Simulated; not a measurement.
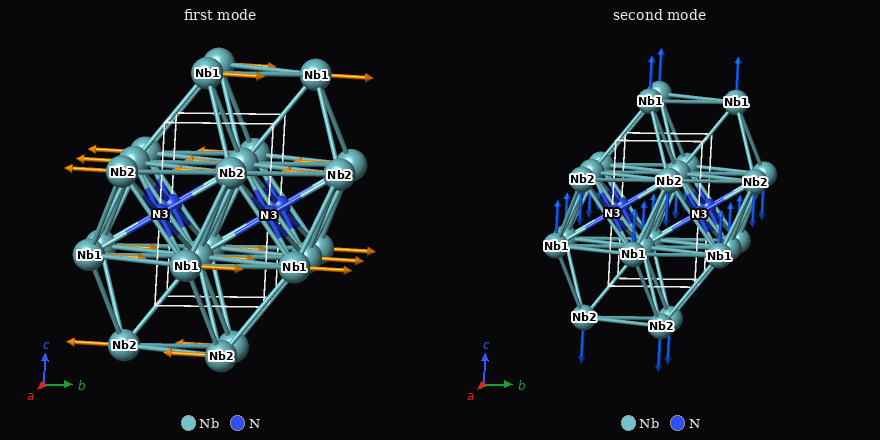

The system is Nb2N (P-3m1, No. 164; 3 atoms in the cell); the picture shows the reference structure; its two panels give the patterns of the first and the second mode as arrows. 
- The energy is mapped over two normal modes frozen in (zone-centre modes of the 3-atom cell of this scan).
- The first coordinate is: amplitude of mode 5 (164 cm⁻¹), largest displacement; the second: amplitude of mode 6 (272 cm⁻¹), largest displacement.
- Nothing is relaxed (the cell and all other modes fixed).
- The grid has 9 × 9 points.
- Points are written as (first, second).
- All energies are given in meV per cell relative to the lowest grid point.
- Level of theory: DFT PBEsol, scalar-relativistic, plane waves, PAW. Settings: cutoff 520 eV, k-mesh 15×15×8 in the order of the run's cell vectors, gaussian smearing 0.15 eV, no spin polarisation.

Its coordinates:

```yaml
crystal:
  lattice:
    - [3.11420, 0.00000, 0.00000]
    - [-1.55710, 2.69698, 0.00000]
    - [0.00000, 0.00000, 4.79930]
  atoms:
    - { symbol: Nb, position: [0.66667, 0.33333, 0.25388] }
    - { symbol: Nb, position: [0.33333, 0.66667, 0.74612] }
    - { symbol: N, position: [0.00000, 0.00000, 0.50000] }
```

Range: amplitude of mode 5 (164 cm⁻¹), largest displacement from −0.081 to 0.081 Å; amplitude of mode 6 (272 cm⁻¹), largest displacement from −0.060 to 0.060 Å.

Question: What will the energy surface look like?

Answer: The lowest grid point is at (0.000 Å, 0.000 Å). No other kind of well shows on this grid. The highest grid point, (0.081 Å, 0.060 Å), lies 173 meV above the lowest.

```tsv
second ↓, first →	−0.081	−0.061	−0.041	−0.020	0.000	0.020	0.041	0.061	0.081
0.060	168	136	112	98	93	98	113	138	173
0.045	122	92	70	56	52	56	70	94	126
0.030	88	60	40	27	23	27	40	62	92
0.015	66	41	22	10	6	10	22	42	70
0.000	56	32	15	4	0	4	15	33	59
−0.015	58	35	19	9	5	9	19	36	59
−0.030	70	49	35	25	22	25	35	49	70
−0.045	93	74	61	53	50	53	61	74	93
−0.060	127	109	97	90	87	90	97	109	126
```

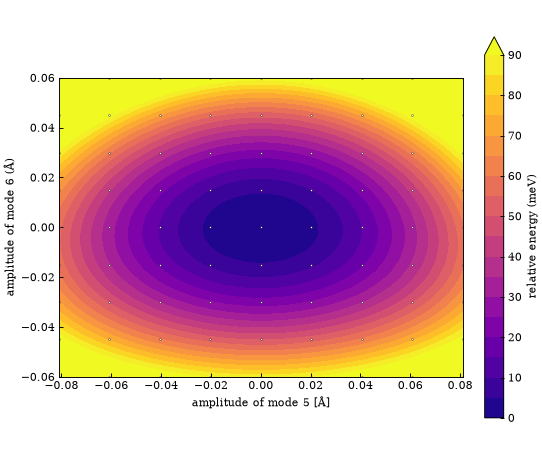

The picture shows filled contours, dots at the grid points, one colour for all values above the top of the scale. Between grid points the surface is interpolated.

Each point was launched as `dft run input.yaml --threads 2 --pin off --max-ram 4096MiB --backend cpu --events-out ev --progress --plain --runs-dir out`. The whole map (81 points run) took 8.9 min on 2 threads of Intel(R) Xeon(R) 6975P-C (Granite Rapids) (shared host).

PAW datasets: the set soft_1.
